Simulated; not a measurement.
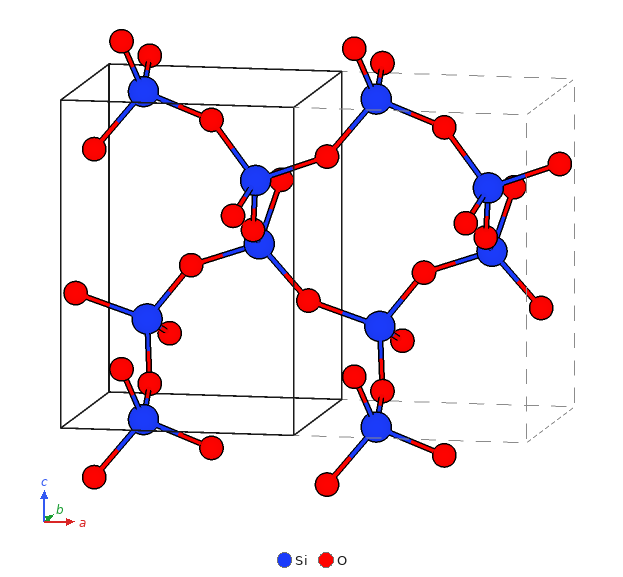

The crystal in a ball-and-stick representation, seen slightly off an axis. The solid frame is a single conventional unit cell within a 2×1×1 block. Some neighbours outside the box are added. Cell: a = 5.084 Å, b = 5.084 Å, c = 7.101 Å, α = 90.00°, β = 90.00°, γ = 90.00°.

- It has the composition SiO₂.
- Its lattice is primitive tetragonal, its space group P4_12_12 (No. 92).
- Counting shared atoms by their share gives 4 Si, 8 O, or 12 atoms.
- Si is surrounded by four O in a tetrahedral arrangement at about 1.6 Å. Around each O lie two Si in a bent arrangement at about 1.6 Å.
- The bonds build a three-dimensional framework.

Its origin is a measured structure from the Crystallography Open Database. Earlier steps of the study, as a rule a relaxation of our own, may have changed the cell and positions, so they can lie some per cent off the listed ones. The program was used for an electronic-structure calculation on it.

The run behind this (12 atoms in its input) needed 3.9 min (wall time) on 4 threads of Intel Xeon at 2.5 GHz (Skylake/Cascade Lake), with a peak memory of 2.8 GiB. The host was shared, and the program was a development build.
